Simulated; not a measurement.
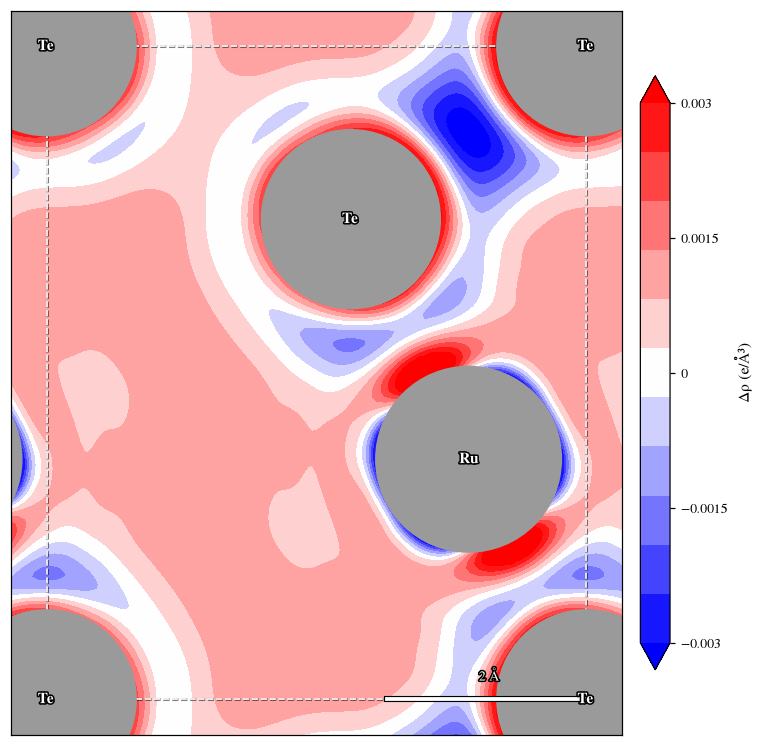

Te2Ru: difference of two self-consistent densities at the same geometry, ρ(PBEsol) − ρ(PBE), on the (001) plane of the conventional cell. Grey discs cover the cores, where the PAW densities can't be compared. Cores are masked to 0.9 Å (Te) and 0.9 Å (Ru).

Space group Pnnm. Spin-orbit coupling, left out here, splits and shifts the levels of such heavy elements, by tenths of an eV up to several eV.

Both runs: unnamed code, scalar-relativistic, plane waves and PAW, same cutoff, k-points and PAW files (made with PBE).

What differs between the two levels of theory?

Against PBE, and outside the masked cores, the largest gain lies at the edge of the masked core of Ru, and the largest loss, 0.003 e/Å³, lies 1.4 Å from a tellurium nucleus.
Bader charges are Te +0.07 and Ru −0.14 e with PBE and Te +0.08 and Ru −0.17 e with PBEsol.
At this volume the pressure is 4 GPa with PBE and −1 GPa with PBEsol.
The gap on the mesh is 0.30 eV with PBE and 0.26 eV with PBEsol.

Run times: 53 s (PBEsol) and 58 s (base cell), on 2 threads of Arm Neoverse N1, with other jobs on the host.
